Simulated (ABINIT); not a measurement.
## Run report: PrO, geometry relaxation (part 1 of 2)

System: PrO (Fm-3m, 2 atoms in the cell).
Method: Kohn-Sham DFT of a periodic cell, PBE, PseudoDojo NC SR PBE v0.4 lanthanides 3+ (4f in core; v0.4.1 standard for the other elements), spin-polarised (ABINIT 10.8.3).

The structure derives from a Materials Project entry.

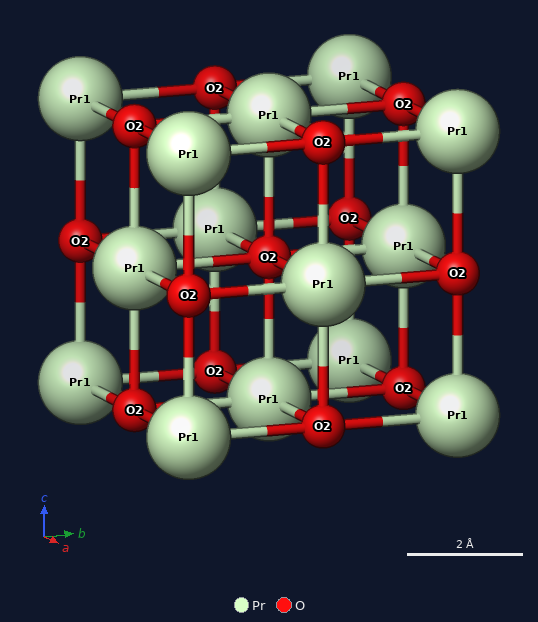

Figure 1. The starting structure (ball-and-stick view of the cell 4 times as large as that of the calculation, set on its symmetry axes, seen slightly off an axis; atoms are numbered from 1 in the order of the input).

## The input
```
# Pseudopotentials
pp_dirpath "./"
pseudos "Pr.upf, O.upf"

# Structure
acell 3*1.0
rprim
     0.0000000000     4.7987073116     4.7987073116
     4.7987073116     0.0000000000     4.7987073116
     4.7987073116     4.7987073116     0.0000000000
ntypat 2
znucl 59 8
natom 2
typat 1 2
chkprim 0
chksymtnons 0
tolsym 1.0e-6
xred
            0.0            0.0            0.0
            1/2            1/2            1/2

# Plane-wave basis
ecut 42.0
ecutsm 0.5

# k points
kptopt 1
ngkpt 7 7 7
nshiftk 1
shiftk 0.0 0.0 0.0

# Exchange and correlation
ixc 11

# Bands and occupations
nband 16
occopt 3
tsmear 0.05 eV

# Spin
nsppol 2
spinat
     0.0000000000     0.0000000000     2.0000000000
     0.0000000000     0.0000000000     0.0000000000

# SCF cycle
nstep 80
tolvrs 1.0e-12

# Output
iomode 3
prteig 0
prtebands 0
prtwf 0
prtden 0

# Relaxation
ionmov 2
optcell 2
ntime 50
tolmxf 2.0e-5
dilatmx 1.08
```

Machine: 1 thread of Arm Neoverse V1, 24 GiB of memory available, shared host.

Run as:
```bash
abinit run.abi > log 2>&1
```

## Log
```
.Version 10.8.3 of ABINIT
 Symmetries : space group Fm -3 m (#225); Bravais cF (face-center cubic)
================================================================================
 Values of the parameters that define the memory need of the present run
     intxc =       0    ionmov =       2      iscf =       7    lmnmax =       7
     lnmax =       7     mgfft =      45  mpssoang =       4    mqgrid =    3001
     natom =       2  nloc_mem =       1    nspden =       2   nspinor =       1
    nsppol =       2      nsym =      48    n1xccc =    2501    ntypat =       2
    occopt =       3   xclevel =       2
       mpw =        3634          nfft =       91125          nkpt =          20
================================================================================
================================================================================

--------------------------------------------------------------------------------
------------- Echo of variables that govern the present computation ------------
--------------------------------------------------------------------------------
 -outvars: echo values of preprocessed input variables --------
            acell      1.0000000000E+00  1.0000000000E+00  1.0000000000E+00 Bohr
              amu      1.40907650E+02  1.59994000E+01
          chkprim           0
      chksymtnons           0
          dilatmx      1.08000000E+00
             ecut      4.20000000E+01 Hartree
           ecutsm      5.00000000E-01 Hartree
           ionmov           2
              ixc          11
         kptrlatt        7    0    0      0    7    0      0    0    7
          kptrlen      4.75047787E+01
            natom           2
            nband          16
            ngfft          45      45      45
             nkpt          20
           nspden           2
           nsppol           2
            nstep          80
             nsym          48
            ntime          50
           ntypat           2
           occopt           3
          optcell           2
           prtden           0
        prtebands           0
           prteig           0
            prtwf           0
            rprim      0.0000000000E+00  4.7987073116E+00  4.7987073116E+00
                       4.7987073116E+00  0.0000000000E+00  4.7987073116E+00
                       4.7987073116E+00  4.7987073116E+00  0.0000000000E+00
          spgroup         225
           spinat      0.0000000000E+00  0.0000000000E+00  2.0000000000E+00
                       0.0000000000E+00  0.0000000000E+00  0.0000000000E+00
           tolmxf      2.00000000E-05
           tolsym      1.00000000E-06
           tolvrs      1.00000000E-12
           tsmear      1.83746611E-03 Hartree
            typat      1  2
           xangst      0.0000000000E+00  0.0000000000E+00  0.0000000000E+00
                       2.5393665494E+00  2.5393665494E+00  2.5393665494E+00
            xcart      0.0000000000E+00  0.0000000000E+00  0.0000000000E+00
                       4.7987073116E+00  4.7987073116E+00  4.7987073116E+00
             xred      0.0000000000E+00  0.0000000000E+00  0.0000000000E+00
                       5.0000000000E-01  5.0000000000E-01  5.0000000000E-01
            znucl       59.00000    8.00000

================================================================================

 chkinp: Checking input parameters for consistency.

================================================================================
== DATASET  1 ==================================================================

--- !DatasetInfo
iteration_state: {dtset: 1, }
dimensions: {natom: 2, nkpt: 20, mband: 16, nsppol: 2, nspinor: 1, nspden: 2, mpw: 3634, }
cutoff_energies: {ecut:  42.0, pawecutdg:  -1.0, }
electrons: {nelect:   1.70000000E+01, charge:   0.00000000E+00, occopt:   3.00000000E+00, tsmear:   1.83746611E-03, }
meta: {optdriver: 0, ionmov: 2, optcell: 2, iscf: 7, paral_kgb: 0, }
...

 Exchange-correlation functional for the present dataset will be:
  GGA: Perdew-Burke-Ernzerhof functional - ixc=11
  J.P.Perdew, K.Burke, M.Ernzerhof, PRL 77, 3865 (1996)

 Real(R)+Recip(G) space primitive vectors, cartesian coordinates (Bohr,Bohr^-1):
 R(1)=  0.0000000  4.7987073  4.7987073  G(1)= -0.1041947  0.1041947  0.1041947
 R(2)=  4.7987073  0.0000000  4.7987073  G(2)=  0.1041947 -0.1041947  0.1041947
 R(3)=  4.7987073  4.7987073  0.0000000  G(3)=  0.1041947  0.1041947 -0.1041947
 Unit cell volume ucvol=  2.2100535E+02 bohr^3
 Angles (23,13,12)=  6.00000000E+01  6.00000000E+01  6.00000000E+01 degrees

 getcut: wavevector=  0.0000  0.0000  0.0000  ngfft=  45  45  45
         ecut(hartree)=     48.989   => boxcut(ratio)=   2.05778

--- Pseudopotential description ------------------------------------------------
- pspini: atom type   1  psp file is ./Pr.upf
  59.00000  11.00000  180302                  znucl, zion, pspdat
12 -101130 3 -1 1772                          pspcod,pspxc,lmax,lloc,mmax
     nproj     2     2     2     1

- pspini: atom type   2  psp file is ./O.upf
   8.00000   6.00000  171031                  znucl, zion, pspdat
12 -101130 2 -1 936                           pspcod,pspxc,lmax,lloc,mmax
     nproj     2     2     1     0

   7.04758419E+02                                ecore*ucvol(ha*bohr**3)
--------------------------------------------------------------------------------

================================================================================

=== [ionmov= 2] Broyden-Fletcher-Goldfarb-Shanno method (forces)
================================================================================

--- Iteration: ( 1/50) Internal Cycle: (1/1)
--------------------------------------------------------------------------------

---SELF-CONSISTENT-FIELD CONVERGENCE--------------------------------------------

--- !BeginCycle
iteration_state: {dtset: 1, itime: 1, icycle: 1, }
solver: {iscf: 7, nstep: 80, nline: 4, wfoptalg: 0, }
tolerances: {tolvrs: 1.00E-12, }
...

     iter   Etot(hartree)      deltaE(h)  residm     vres2   difmagsph maxmagsph
 ETOT  1  -53.318846897282    -5.332E+01 6.372E-02 2.425E+03 1.238E-01 1.238E-01
 ETOT  2  -53.025732958925     2.931E-01 2.762E-03 6.232E+03 7.364E-02 6.402E-02
 ETOT  3  -53.488260656977    -4.625E-01 7.204E-03 1.231E+02 3.838E-02 3.509E-02
 ETOT  4  -53.496218783748    -7.958E-03 4.632E-04 2.543E+00 1.494E-02 2.083E-02
 ETOT  5  -53.496312178399    -9.339E-05 8.230E-05 8.492E-01 1.011E-02 1.168E-02
 ETOT  6  -53.496377921594    -6.574E-05 3.746E-05 1.727E-01 4.365E-03 8.051E-03
 ETOT  7  -53.496400278971    -2.236E-05 3.976E-05 1.465E-02 7.248E-03 8.024E-04
 ETOT  8  -53.496401036085    -7.571E-07 2.877E-05 1.402E-03 1.165E-03 1.049E-03
 ETOT  9  -53.496401132817    -9.673E-08 4.556E-05 4.812E-04 7.955E-04 2.537E-04
 ETOT 10  -53.496401169245    -3.643E-08 2.991E-05 5.727E-06 1.864E-04 6.736E-05
 ETOT 11  -53.496401170140    -8.951E-10 4.863E-05 1.316E-07 6.006E-05 7.298E-06
 ETOT 12  -53.496401170151    -1.046E-11 3.039E-05 3.795E-09 7.016E-06 8.149E-07
 ETOT 13  -53.496401170152    -1.322E-12 4.907E-05 5.867E-11 6.926E-07 1.224E-07
 ETOT 14  -53.496401170150     2.466E-12 2.974E-05 7.891E-13 1.130E-07 1.069E-08

 At SCF step   14       vres2   =  7.89E-13 < tolvrs=  1.00E-12 =>converged.

 Cartesian components of stress tensor (hartree/bohr^3)
  sigma(1 1)= -6.25396882E-05  sigma(3 2)=  0.00000000E+00
  sigma(2 2)= -6.25396882E-05  sigma(3 1)=  0.00000000E+00
  sigma(3 3)= -6.25396882E-05  sigma(2 1)=  0.00000000E+00

--- !ResultsGS
iteration_state: {dtset: 1, itime: 1, icycle: 1, }
comment   : Summary of ground state results
lattice_vectors:
- [  0.0000000,   4.7987073,   4.7987073, ]
- [  4.7987073,   0.0000000,   4.7987073, ]
- [  4.7987073,   4.7987073,   0.0000000, ]
lattice_lengths: [   6.78640,    6.78640,    6.78640, ]
lattice_angles: [ 60.000,  60.000,  60.000, ] # degrees, (23, 13, 12)
lattice_volume:   2.2100535E+02
convergence: {deltae:  2.466E-12, res2:  7.891E-13, residm:  2.974E-05, diffor: null, }
etotal    :  -5.34964012E+01
entropy   :   0.00000000E+00
fermie    :   3.76240913E-01
cartesian_stress_tensor: # hartree/bohr^3
- [ -6.25396882E-05,   0.00000000E+00,   0.00000000E+00, ]
- [  0.00000000E+00,  -6.25396882E-05,   0.00000000E+00, ]
- [  0.00000000E+00,   0.00000000E+00,  -6.25396882E-05, ]
pressure_GPa:   1.8400E+00
xred      :
- [  0.0000E+00,   0.0000E+00,   0.0000E+00, Pr]
- [  5.0000E-01,   5.0000E-01,   5.0000E-01,  O]
cartesian_forces: # hartree/bohr
- [ -0.00000000E+00,  -0.00000000E+00,  -0.00000000E+00, ]
- [ -0.00000000E+00,  -0.00000000E+00,  -0.00000000E+00, ]
force_length_stats: {min:   0.00000000E+00, max:   0.00000000E+00, mean:   0.00000000E+00, }
...

 Integrated electronic and magnetization densities in atomic spheres:
 ------------------------------------------------------------------------------------------------------------
 Radius=ratsph(iatom), smearing ratsm=  0.0000. Diff(up-dn)=approximate z local magnetic moment.
    Atom    Radius    up_density   dn_density  Total(up+dn)  Diff(up-dn)
    1 Pr   2.00000     3.242927     3.242927      6.485853     0.000000
    2  O   2.00000     3.073890     3.073890      6.147780     0.000000
 ------------------------------------------------------------------------------------------------------------
  Sum:                 6.316817     6.316817     12.633634     0.000000
 Total magnetization (from the atomic spheres):                0.000000
 Total magnetization (exact up - dn):                          0.000000

---OUTPUT-----------------------------------------------------------------------

 Cartesian coordinates (xcart) [bohr]
  0.00000000000000E+00  0.00000000000000E+00  0.00000000000000E+00
  4.79870731160000E+00  4.79870731160000E+00  4.79870731160000E+00
 Reduced coordinates (xred)
  0.00000000000000E+00  0.00000000000000E+00  0.00000000000000E+00
  5.00000000000000E-01  5.00000000000000E-01  5.00000000000000E-01
 Cartesian forces (fcart) [Ha/bohr]; max,rms= 0.00000E+00 0.00000E+00 (free atoms)
 -0.00000000000000E+00 -0.00000000000000E+00 -0.00000000000000E+00
 -0.00000000000000E+00 -0.00000000000000E+00 -0.00000000000000E+00
 Gradient of E wrt nuclear positions in reduced coordinates (gred)
  0.00000000000000E+00  0.00000000000000E+00  0.00000000000000E+00
  0.00000000000000E+00  0.00000000000000E+00  0.00000000000000E+00
 Scale of Primitive Cell (acell) [bohr]
  1.00000000000000E+00  1.00000000000000E+00  1.00000000000000E+00
 Real space primitive translations (rprimd) [bohr]
  0.00000000000000E+00  4.79870731160000E+00  4.79870731160000E+00
  4.79870731160000E+00  0.00000000000000E+00  4.79870731160000E+00
  4.79870731160000E+00  4.79870731160000E+00  0.00000000000000E+00
 Unitary Cell Volume (ucvol) [Bohr^3]=  2.21005346877311E+02
 Angles (23,13,12)= [degrees]
  6.00000000000000E+01  6.00000000000000E+01  6.00000000000000E+01
 Lengths [Bohr]
  6.78639696192365E+00  6.78639696192365E+00  6.78639696192365E+00
 Stress tensor in cartesian coordinates (strten) [Ha/bohr^3]
 -6.25396881857709E-05  0.00000000000000E+00  0.00000000000000E+00
  0.00000000000000E+00 -6.25396881857674E-05  0.00000000000000E+00
  0.00000000000000E+00  0.00000000000000E+00 -6.25396881857674E-05
 Total energy (etotal) [Ha]= -5.34964011701497E+01

--- Iteration: ( 2/50) Internal Cycle: (1/1)
--------------------------------------------------------------------------------

---SELF-CONSISTENT-FIELD CONVERGENCE--------------------------------------------

--- !BeginCycle
iteration_state: {dtset: 1, itime: 2, icycle: 1, }
solver: {iscf: 7, nstep: 80, nline: 4, wfoptalg: 0, }
tolerances: {tolvrs: 1.00E-12, }
...

     iter   Etot(hartree)      deltaE(h)  residm     vres2   difmagsph maxmagsph
 ETOT  1  -53.495860587715    -5.350E+01 1.972E-05 8.482E+00 0.000E+00 0.000E+00
 ETOT  2  -53.494736898680     1.124E-03 4.174E-05 2.313E+01 1.024E-08 0.000E+00
 ETOT  3  -53.496461288735    -1.724E-03 3.411E-05 2.420E-02 1.484E-07 1.426E-07
 ETOT  4  -53.496462655836    -1.367E-06 2.159E-05 1.804E-04 9.960E-08 4.301E-08
 ETOT  5  -53.496462660591    -4.755E-09 1.508E-05 6.971E-06 2.355E-08 1.946E-08
 ETOT  6  -53.496462661121    -5.298E-10 1.952E-05 1.696E-07 1.112E-08 0.000E+00
 ETOT  7  -53.496462661131    -1.030E-11 1.336E-05 2.560E-10 0.000E+00 0.000E+00
 ETOT  8  -53.496462661131    -3.411E-13 1.745E-05 3.477E-13 0.000E+00 0.000E+00

 At SCF step    8       vres2   =  3.48E-13 < tolvrs=  1.00E-12 =>converged.

 Cartesian components of stress tensor (hartree/bohr^3)
  sigma(1 1)= -3.62818815E-05  sigma(3 2)=  0.00000000E+00
  sigma(2 2)= -3.62818815E-05  sigma(3 1)=  0.00000000E+00
  sigma(3 3)= -3.62818815E-05  sigma(2 1)=  0.00000000E+00

--- !ResultsGS
iteration_state: {dtset: 1, itime: 2, icycle: 1, }
comment   : Summary of ground state results
lattice_vectors:
- [  0.0000000,   4.8077106,   4.8077106, ]
- [  4.8077106,   0.0000000,   4.8077106, ]
- [  4.8077106,   4.8077106,   0.0000000, ]
lattice_lengths: [   6.79913,    6.79913,    6.79913, ]
lattice_angles: [ 60.000,  60.000,  60.000, ] # degrees, (23, 13, 12)
lattice_volume:   2.2225163E+02
convergence: {deltae: -3.411E-13, res2:  3.477E-13, residm:  1.745E-05, diffor: null, }
etotal    :  -5.34964627E+01
entropy   :   0.00000000E+00
fermie    :   3.73952737E-01
cartesian_stress_tensor: # hartree/bohr^3
- [ -3.62818815E-05,   0.00000000E+00,   0.00000000E+00, ]
- [  0.00000000E+00,  -3.62818815E-05,   0.00000000E+00, ]
- [  0.00000000E+00,   0.00000000E+00,  -3.62818815E-05, ]
pressure_GPa:   1.0674E+00
xred      :
- [  0.0000E+00,   0.0000E+00,   0.0000E+00, Pr]
- [  5.0000E-01,   5.0000E-01,   5.0000E-01,  O]
cartesian_forces: # hartree/bohr
- [ -0.00000000E+00,  -0.00000000E+00,  -0.00000000E+00, ]
- [ -0.00000000E+00,  -0.00000000E+00,  -0.00000000E+00, ]
force_length_stats: {min:   0.00000000E+00, max:   0.00000000E+00, mean:   0.00000000E+00, }
...

 Integrated electronic and magnetization densities in atomic spheres:
 ------------------------------------------------------------------------------------------------------------
 Radius=ratsph(iatom), smearing ratsm=  0.0000. Diff(up-dn)=approximate z local magnetic moment.
    Atom    Radius    up_density   dn_density  Total(up+dn)  Diff(up-dn)
    1 Pr   2.00000     3.250465     3.250465      6.500929     0.000000
    2  O   2.00000     3.075559     3.075559      6.151118    -0.000000
 ------------------------------------------------------------------------------------------------------------
  Sum:                 6.326024     6.326024     12.652047     0.000000
 Total magnetization (from the atomic spheres):                0.000000
 Total magnetization (exact up - dn):                          0.000000

---OUTPUT-----------------------------------------------------------------------
```

Cost: the PBE cell relaxation behind this (2 atoms in its input) needed 5.1 min of wall time on one thread of Arm Neoverse V1. The machine was shared with other jobs, which can slow a run.
